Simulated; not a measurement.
Given this structure:

```cif
data_structure
_symmetry_space_group_name_H-M 'C 2/c'
_symmetry_Int_Tables_number 15
_cell_length_a 3.1816
_cell_length_b 8.3297
_cell_length_c 4.3395
_cell_angle_alpha 90.000
_cell_angle_beta 109.868
_cell_angle_gamma 90.000
_cell_volume 108.16
loop_
_atom_site_label
_atom_site_type_symbol
_atom_site_symmetry_multiplicity
_atom_site_Wyckoff_symbol
_atom_site_fract_x
_atom_site_fract_y
_atom_site_fract_z
_atom_site_occupancy
Sn1 Sn 4 e 0.50000 0.87500 0.75000 1
```

### Interpret the file: composition, symmetry and coordination.

The element is tin. It takes space group C2/c (No. 15) on a base-centred monoclinic lattice. The cell holds four atoms. Sn is surrounded by six Sn at 3.01 to 3.18 Å. The bonds build a three-dimensional framework.

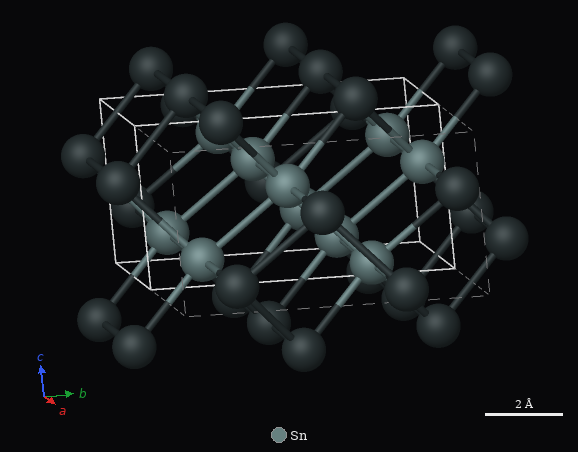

This ball-and-stick model is shown slightly off an axis. The picture spans 2×1×1 cells, one conventional unit cell being drawn with solid lines. Outside the box, the atoms bonded to those within are drawn, in fainter colours.

Origin of the cell: a structure as deposited in the Crystallography Open Database. The cell was then strained or its atoms displaced on purpose. The program was used for an electronic-structure calculation on it.

Timing: the run behind this (2 atoms in its input) needed 50 s (wall time) on one thread of Arm Neoverse V1, with a peak memory of 0.9 GiB. Command: `dft run input.yaml --threads 1 --pin off --max-ram 3072MiB --backend cpu --events-out ev --progress --plain --runs-dir out`. The host was shared, so the time is rough. The program was a development build.
